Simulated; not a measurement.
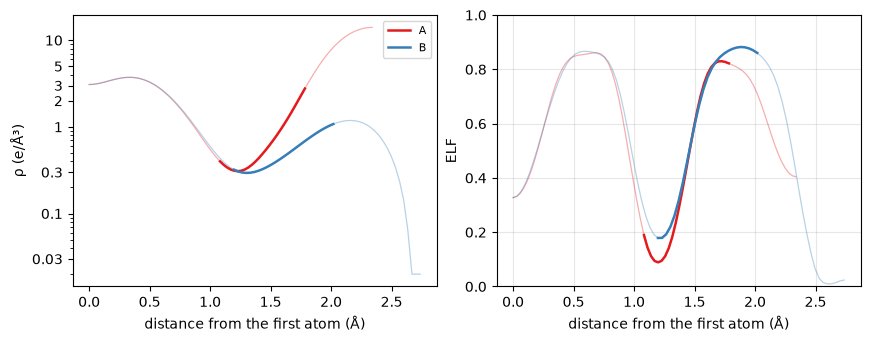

Figure 1: YSF. Valence charge density (pseudo) and ELF along straight lines between neighbouring atoms. Thin, pale parts lie inside the atomic spheres.

Space group P6₃/mmc.

Theory: DFT, PBE, plane-wave PAW, default files, scalar-relativistic.

Core electrons are frozen (PAW), and the valence fields are smoothed inside the atomic spheres.

Input file:

```
crystal:
  lattice:
    - [4.051300555, 0.0, 0.0]
    - [-2.0256502775, 3.508529199, 0.0]
    - [0.0, 0.0, 16.67]
  atoms:
    - { symbol: "Y", position: [0.3333333333, 0.6666666667, 0.25] }
    - { symbol: "Y", position: [0.6666666667, 0.3333333333, 0.75] }
    - { symbol: "Y", position: [0.0, 0.0, 0.0] }
    - { symbol: "Y", position: [0.0, 0.0, 0.5] }
    - { symbol: S, position: [0.3333333333, 0.6666666667, 0.08523] }
    - { symbol: S, position: [0.6666666667, 0.3333333333, 0.58523] }
    - { symbol: S, position: [0.3333333333, 0.6666666667, 0.41477] }
    - { symbol: S, position: [0.6666666667, 0.3333333333, 0.91477] }
    - { symbol: F, position: [0.3333333333, 0.6666666667, 0.75] }
    - { symbol: F, position: [0.6666666667, 0.3333333333, 0.25] }
    - { symbol: F, position: [0.0, 0.0, 0.25] }
    - { symbol: F, position: [0.0, 0.0, 0.75] }
kpoints:
  mp_grid: { grid: [7, 7, 2] }
scf:
  occupations: { method: fermi_dirac, width: 0.02 }
hamiltonian:
  xc: pbe
  pseudopotentials: { kind: paw }
output:
  forces: true
  stress: true
  populations: true
  efg: { quadrupole_moments_barn: { S: -0.0694 }, contact_densities: true }
  write_density: true
  write_potential: true
  elf: true
  volumetric_format: npy
```

Launched as:

```sh
dft run input.yaml --threads 1 --pin off --max-ram 2560MiB --backend cpu --events-out ev --progress --plain --runs-dir out
```

Below, planes, directions and counts refer to the conventional cell (a = 4.05 Å, b = 4.05 Å, c = 16.67 Å, α = 90.00°, β = 90.00°, γ = 120.00°).

Which curve belongs to which contact (Y–F and Y–S)? The first atom named is at distance zero.

Curve A: Y–F (2.34 Å): ρ at the midpoint is about 0.32 e/Å³; the ELF peaks at about 0.85 in the valence shell of F, 0.6 Å from its nucleus, and drops to about 0.10 between the two atoms: an ionic contact with no shared pair. Curve B: Y–S (2.74 Å): ρ is about 0.3 e/Å³ halfway; the ELF peaks at about 0.90 in the valence shell of S, 0.9 Å from its nucleus, and is about 0.30 at the midpoint; a largely ionic contact.

Cost: a run of the calculation behind this (12 atoms in its input) took 38 s on one thread of Arm Neoverse N1. The host was shared, and the program was a development build.
